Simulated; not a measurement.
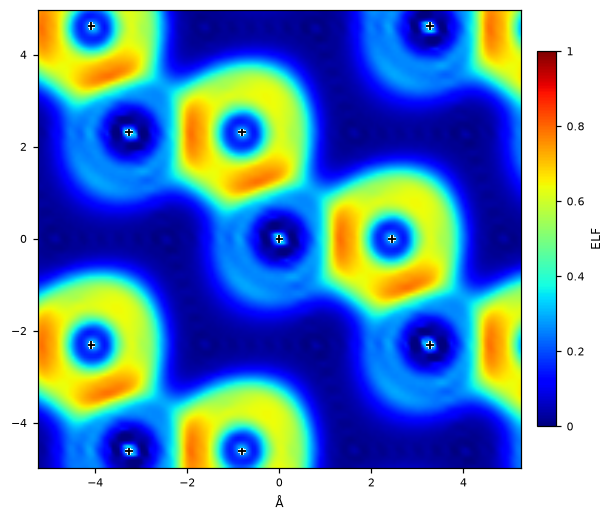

The electron localisation function on a plane through atoms (crosses mark nuclei in the plane).

Method: DFT PBEsol, scalar-relativistic, plane waves, PAW.

Candidates:
A. GaAs, a = 9.80 Å, b = 9.80 Å, c = 9.80 Å, α = 109.47°, β = 109.47°, γ = 109.47°. Space group F-43m; a cell that goes back to a database of computed crystals (as listed there, or changed since), not necessarily the ambient phase.
B. Ga$_{15}$SnAs$_{16}$ (cell with a defect), a = 9.80 Å, b = 9.80 Å, c = 9.80 Å, α = 109.47°, β = 109.47°, γ = 109.47°. The program warned that a starting moment wasn't kept; spin-polarised, but the moments vanished.

### Which candidate gave the map?

Candidate A: GaAs on the (100) plane of the calculation cell, which holds Ga and As. Ga–As (2.45 Å): the ELF peaks at about 0.80 between the atoms, as expected for localised, covalent bonding.

Wall time of the runs with 32 atoms in the input: PBEsol single point, 44 s; PBEsol relaxation, 23 min. They ran on 4 threads of Intel Xeon at 2.7 GHz. This isn't a like-for-like benchmark. The hosts were shared, so the times are rough. The program was a development build.
